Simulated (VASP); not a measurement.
The VASP input:

POSCAR:
```
MgO
1.0
    3.3004900000      0.0000000000      0.0000000000
   -1.6502500000      2.8583100000      0.0000000000
    0.0000000000      0.0000000000      5.0086300000
Mg O
2 2
Direct
    0.3333300000      0.6666700000      0.0034600000
    0.6666700000      0.3333300000      0.5034600000
    0.3333300000      0.6666700000      0.4011400000
    0.6666700000      0.3333300000      0.9011400000
```

INCAR.step1:
```
  ALGO = Normal
  EDIFF = 1E-7
  ENCUT = 520
  GGA = PS
  ISIF = 2
  ISMEAR = 0
  LASPH = T
  LCHARG = T
  LREAL = F
  LWAVE = F
  NBANDS = 16
  NELM = 60
  PREC = Accurate
  SIGMA = 0.02
```

KPOINTS.step1:
```
k-points
0
Gamma
  9 9 6
```

INCAR.step2:
```
  ALGO = Normal
  EDIFF = 1E-7
  ENCUT = 520
  GGA = PS
  ICHARG = 11
  ISIF = 2
  ISMEAR = 0
  LASPH = T
  LCHARG = F
  LREAL = F
  LWAVE = F
  NBANDS = 16
  NELM = 60
  PREC = Accurate
  SIGMA = 0.05
```

KPOINTS.step2:
```
path GMKGALHA,LM,KH
20
line-mode
reciprocal
 0.0000000000  0.0000000000  0.0000000000  G
 0.5000000000  0.0000000000  0.0000000000  M

 0.5000000000  0.0000000000  0.0000000000  M
 0.3333333333  0.3333333333  0.0000000000  K

 0.3333333333  0.3333333333  0.0000000000  K
 0.0000000000  0.0000000000  0.0000000000  G

 0.0000000000  0.0000000000  0.0000000000  G
 0.0000000000  0.0000000000  0.5000000000  A

 0.0000000000  0.0000000000  0.5000000000  A
 0.5000000000  0.0000000000  0.5000000000  L

 0.5000000000  0.0000000000  0.5000000000  L
 0.3333333333  0.3333333333  0.5000000000  H

 0.3333333333  0.3333333333  0.5000000000  H
 0.0000000000  0.0000000000  0.5000000000  A

 0.5000000000  0.0000000000  0.5000000000  L
 0.5000000000  0.0000000000  0.0000000000  M

 0.3333333333  0.3333333333  0.0000000000  K
 0.3333333333  0.3333333333  0.5000000000  H
```

System: wurtzite MgO, space group P6_3mc, 4 atoms in the cell.

Level of theory: PBEsol, VASP PAW PBE potentials, release 64 (Mg, O), no spin polarisation, no spin-orbit coupling, 9×9×6 k mesh, 520 eV cutoff; code VASP 6.6.1.

What will the band structure look like? The path is Γ–M–K–Γ–A–L–H–A|L–M|K–H.

The bands leave a gap. The gap along this path is 3.37 eV and direct: both edges lie at Γ. The top valence level at Γ is a single band, not degenerate (spin aside). The direct gaps are 3.37 eV at Γ and 6.47 eV at A.

The PAW data sets were made with another functional. LDA, GGA and most meta-GGA functionals understate gaps. The usual form of MgO is rocksalt. The cell was derived from a database entry in an earlier step, so it needn't be the measured one.

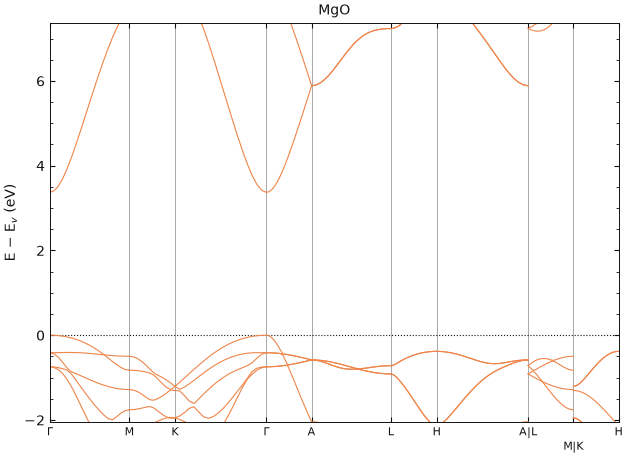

Band structure. Energies are counted from the top of the valence band.

Time and hardware: the PBEsol band structure behind this (4 atoms in its input) took 86 s of wall time on one MPI rank of AMD EPYC 9R45 (Zen 5). Launch command: `mpirun -np 1 vasp_std > vasp.out`. The host was shared with other jobs.
